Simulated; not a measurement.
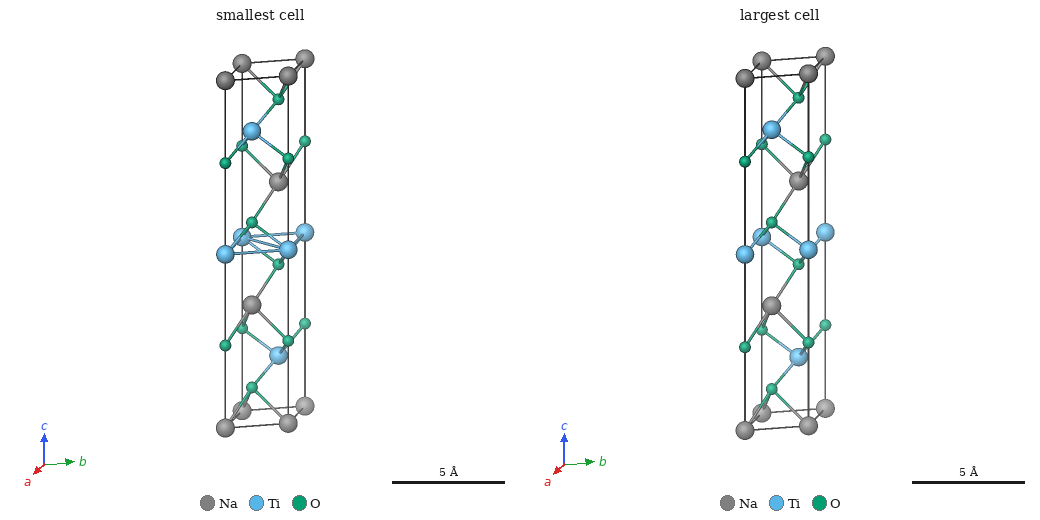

NaTiO₂, α-NaFeO₂ type, space group R-3m (No. 166), relaxed (cell and atoms, zero pressure) with four choices of dispersion term on top of PBEsol; the smallest and the largest of the relaxed conventional cells are drawn to one scale (sticks follow a distance rule). The start was a structure listed in the Materials Project. It needn't be the stable form of this composition.

Alike in all runs: unnamed code; functional PBEsol; potentials built-in PAW; cutoff 420 eV; k mesh 10 × 10 × 10 on the run's cell of 4 atoms; occupations fermi-dirac, width 0.05 eV; no spin polarisation; no spin-orbit coupling. All runs are metallic.

| level | volume (Å³/atom) | a (Å) | c (Å) |
| --- | --- | --- | --- |
| D3(BJ)-ATM | 10.08 | 2.930 | 16.261 |
| none | 10.34 | 2.953 | 16.439 |
| D3(BJ) | 10.01 | 2.924 | 16.217 |
| D4 | ? | ? | ? |

Q: Fill in the row of D4.

A: Volume 10.23 Å³/atom; a 2.943 Å; c 16.360 Å. That is between D3(BJ)-ATM and none in volume.

Q: Order the levels by the relaxed volume, smallest first.

A: D3(BJ) (10.01 Å³/atom), D3(BJ)-ATM (10.08 Å³/atom), D4 (10.23 Å³/atom), none (10.34 Å³/atom). Rows within a few tenths of a per cent can't be told apart.

Caveat: the plane-wave basis is chosen anew once the cell has moved, so the energies of steps on either side of that aren't comparable; an odd number of electrons without spin polarisation forces a metal, and a magnetic or distorted state may lie lower; pairwise dispersion terms can overbind metals strongly.

Timing: 4 timed runs behind this (inputs of 4 atoms) needed 23 to 27 s of wall time each, on 2 threads of Arm Neoverse V1. Among them: PBEsol cell relaxation, 23 s; PBEsol+D3(BJ) cell relaxation, 23 s; PBEsol+D4 cell relaxation, 27 s. Launch command: `dft run input.yaml --threads 2 --pin off --max-ram 5632MiB --backend cpu --events-out ev --progress --plain --runs-dir out`. Each time covers all that its run computed. The hosts were shared, and the program was a development build.
